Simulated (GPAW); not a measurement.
Consider HgS.

The calculation's input:

```
from ase.dft.bandgap import bandgap
from ase.io import read, write
from ase.units import Bohr, GPa
from gpaw import GPAW, PW
from gpaw.elf import elf_from_dft_calculation

atoms = read('POSCAR')

calc = GPAW(mode=PW(600),
            xc='PBE',
            kpts={'size': (8, 8, 8), 'gamma': True},
            occupations={'name': 'methfessel-paxton', 'order': 0, 'width': 0.022},
            nbands=18,
            convergence={'density': 1e-05, 'energy': 1e-05},
            maxiter=150,
            txt='gpaw.txt')
atoms.calc = calc
energy = atoms.get_potential_energy()
forces = atoms.get_forces()
stress = atoms.get_stress()
calc.write('gs.gpw')
write('result.traj', atoms)
print(f'Energy: {energy:.6f} eV')
print('Forces (eV/A):')
print(forces.round(4))
print('Stress (GPa):', (stress / GPa).round(3))
print('Fermi level:', round(calc.get_fermi_level(), 4), 'eV')
print(f'Gap: {bandgap(calc)[0]:.4f} eV, direct: {bandgap(calc, direct=True)[0]:.4f} eV')

# fields on the real-space grid
write('density.cube', atoms, data=calc.get_pseudo_density() * Bohr**3)
write('potential.cube', atoms, data=calc.get_electrostatic_potential())
write('elf.cube', atoms, data=elf_from_dft_calculation(calc).data)
```

Command:

```sh
OMP_NUM_THREADS=1 python run.py
```

Below, planes, directions and counts refer to the conventional cell (a = 5.58 Å, b = 5.58 Å, c = 5.58 Å, α = 90.00°, β = 90.00°, γ = 90.00°).

Space group Fm-3m; a structure from a database of computed crystals, not necessarily the ambient phase.

Level of theory: GPAW 26.7.0, Kohn-Sham DFT of a periodic cell, PBE, GPAW PAW data sets (gpaw-data 1.2.1).

> What will maps of the valence pseudo-density and electron localisation function show?

Hg–S (2.79 Å): ρ is about 0.29 e/Å³ halfway; the ELF peaks at about 0.85 in the valence shell of S, 0.9 Å from its nucleus, and drops to about 0.20 between the two atoms.

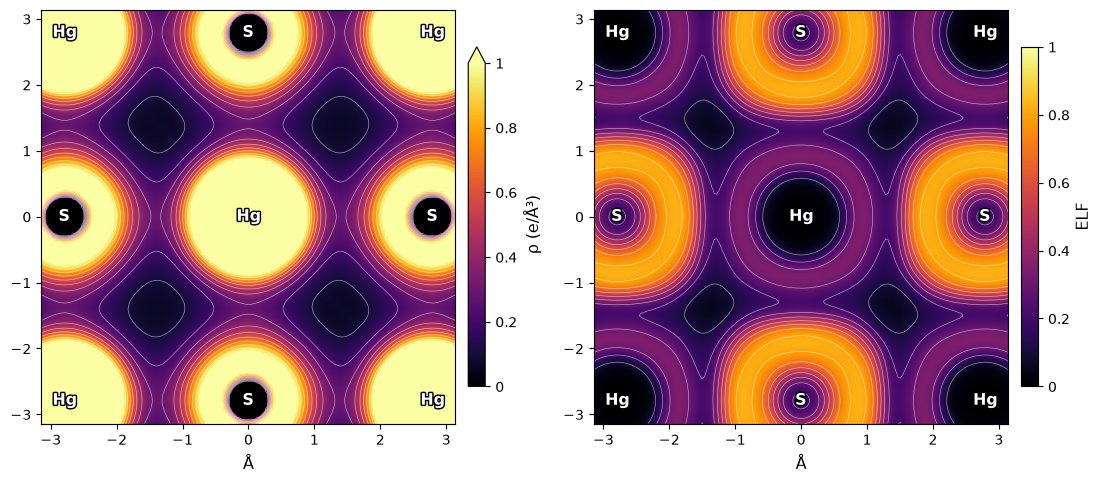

Computed valence pseudo-density and electron localisation function on the (001) plane of the conventional cell, in this order. 

In a PAW calculation such maps are meaningful between the atoms, not at the nuclei.

Cost: the PBE single point behind this (2 atoms in its input) took 14 s of wall time on one thread of Arm Neoverse V2. The host was shared with other jobs, which can slow a run.
